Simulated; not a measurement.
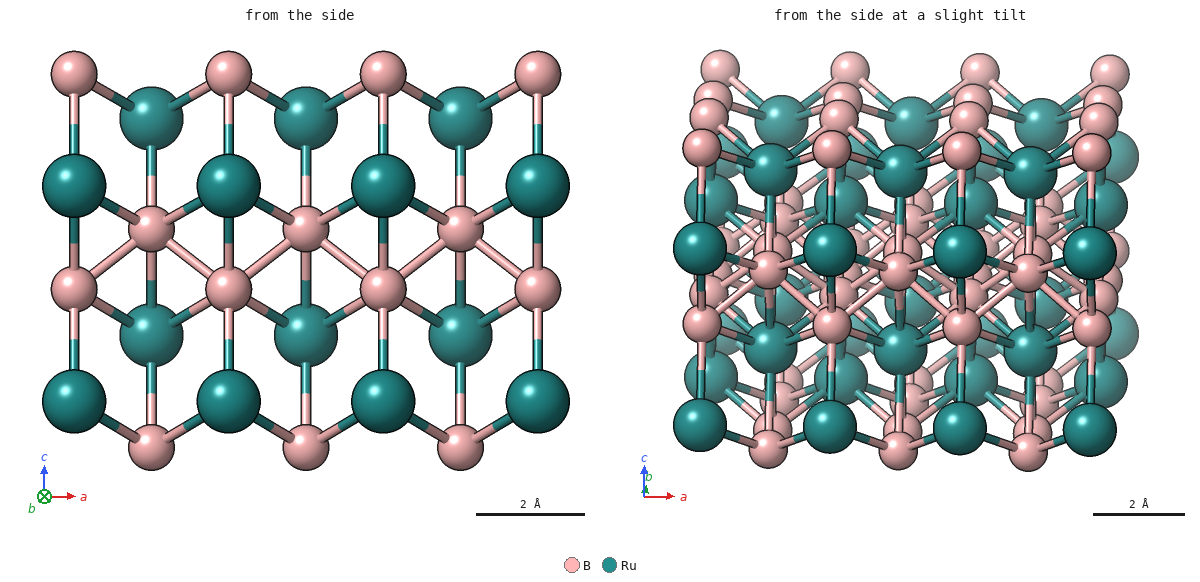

A ball-and-stick picture of a periodic slab, seen from the side and from the side at a slight tilt. The surface normal points up in side views; the vacuum is left out. 3×2 cells are drawn in the plane, with atoms at the edges repeated.

The cell holds 8 B, 4 Ru. The slab was cut from bulk B2Ru (Pmmn).

Give the termination of both faces.

Answer. The top face ends in B, the bottom face in B. The two faces are alike.

How thick is it?

Answer. About 7 Å from the lowest to the highest atom.

What is the order of the atomic planes, starting from the top?

Answer. Eight planes: B / Ru / Ru / B / B / Ru / Ru / B.

What is the orientation of the surface?

Answer. (0 0 1).

Electronic-structure method: DFT PBE, scalar-relativistic, plane waves, PAW. Parameters: plane waves up to 420 eV, a 10×6×1 sampling of the Brillouin zone, Gaussian smearing of 0.1 eV, no spin polarisation.

What is the work function on either side?

Answer. 5.79 eV on both faces.

The structure comes from a structure based on an entry of the Crystallography Open Database, from which, or from its relaxed cell, a slab was cut. The atoms were relaxed in a fixed cell with the program, DFT PBE, scalar-relativistic, plane waves, PAW, but for six held in place.

Some atoms or directions were held in place while the rest relaxed, and force components of up to 1.1 eV/Å remain.

The PBE relaxation behind this (12 atoms in its input) took 1.9 min (wall time) on one thread of Intel Xeon 6975P-C (Granite Rapids), with a peak memory of 0.7 GiB. Command: `dft run input.yaml --threads 1 --pin off --max-ram 2560MiB --backend cpu --events-out ev --progress --plain --runs-dir out`. The host was shared, and the program was a development build.
